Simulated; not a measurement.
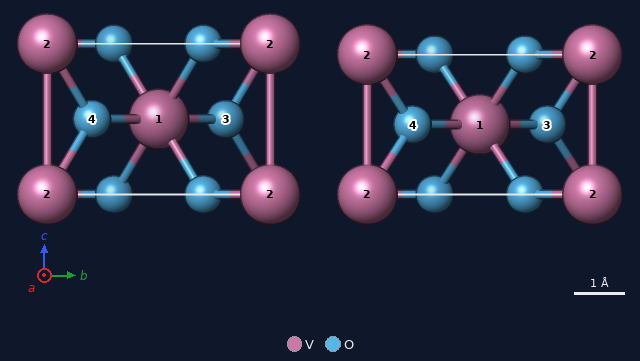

Two geometries of a crystal of VO2 (set up in P4_2/mnm), drawn at one scale. One is the start of a relaxation, the other its converged end. The picture is a ball-and-stick view of the cell of the calculation, seen along the a axis.

Theory: Kohn-Sham DFT of a periodic cell, PBE with D4, built-in PAW. Settings: plane-wave cutoff 420 eV; k-point mesh 6 × 6 × 9; occupations fermi-dirac; smearing width 0.05 eV; collinear spin; cell and atoms relaxed; force threshold 0.01 eV/Å; at most 40 steps.

Question: Which of the two is the end point?

Answer: The right one is the relaxed one. The run lets cell and atoms move. The atoms keep their places relative to the cell (all moves are under 0.005 Å). Cell: a = b 4.507 → 4.553 Å (+1.0 %), c 3.044 → 2.826 Å (−7.2 %). Volume −5.3 %. Some distances before and after: V–V 3.044 → 2.826 Å, O–V 1.987 → 1.914 Å, O–V 1.910 → 1.928 Å. Bond angles that change, for instance: V–O–V 100.0° → 95.1°, V–O–V 130.0° → 132.4°. The space group stays P4_2/mnm (No. 136). The energy falls by 0.366 eV per cell of the calculation in 7 accepted moves (9 points after the start). Largest force component: 0.17 eV/Å at the start, under 0.0001 eV/Å at the end. The pressure goes from −12.58 to −0.01 GPa. The SCF was repeated twice at an unchanged geometry on a basis and grid sized afresh for the cell, which shifted the energy by 6.7 meV per cell of the calculation at most. Cost: 2.2 min on 2 threads of Intel(R) Xeon(R) Processor @ 2.50GHz (Skylake/Cascade Lake) (shared host), peak memory 0.49 GiB.
